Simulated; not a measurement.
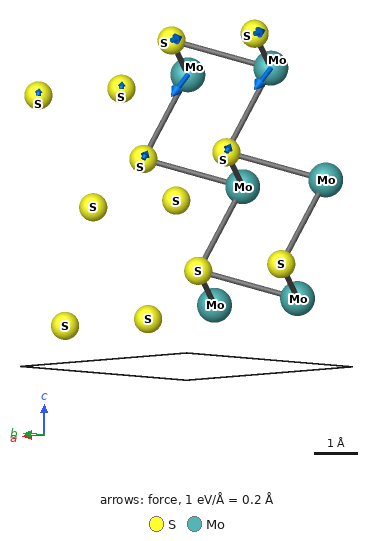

Starting geometry of a slab of composition MoS$_{2}$ (cut from the R-3m phase) with the computed forces as blue arrows. Style: ball-and-stick. Shown: the 2 × 1 repeat of the cell, outlined in the plane, without the vacuum, from a free direction.

Case: clean slab, lower half held. The slab is the (1 0 1) face of MoS2. 4 atoms are held fixed.

Level of theory: DFT PBEsol, scalar-relativistic, plane waves, PAW. (plane-wave cutoff 420 eV; k-point mesh 10 × 5 × 1; occupations gaussian; smearing width 0.1 eV; no spin polarisation; dipole correction; atoms relaxed in a fixed cell; force threshold 0.03 eV/Å; at most 70 steps)

What follows when this structure is relaxed?

It isn't relaxed: the largest force vector, on a Mo atom, is 3.66 eV/Å. The final displacements follow the starting forces only in part (cosine between the two patterns 0.49). After 8 geometry steps the energy has fallen by 1.159 eV per cell of the calculation. Largest force component left free by the constraints: 2.7 eV/Å at the start, 0.0073 eV/Å at the end. An S atom moves most: 1.03 Å at 49° to the normal (+c side). By element the largest moves are S 1.03 Å, Mo 0.18 Å. The cell stays as it was. Among the contacts that change: Mo–S 2.410 → 2.247 Å, Mo–Mo 3.120 → 3.010 Å, Mo–S 2.410 → 2.310 Å, Mo–S 2.410 → 2.510 Å. Among the angles between lasting bonds that change: S–Mo–S 180.0° → 146.6°, S–Mo–S 80.7° → 109.1°, S–Mo–S 99.3° → 87.2°.

Time and hardware: a run of the PBEsol relaxation behind this (9 atoms in its input) took 3.7 min (wall time) on 2 threads of Intel Xeon Platinum 8488C (Sapphire Rapids), with a peak memory of 0.92 GiB. The command was `dft run input.yaml --threads 2 --pin off --max-ram 5120MiB --backend cpu --events-out ev --progress --plain --runs-dir out`. The host was shared, so the time is rough. The program was a development build.
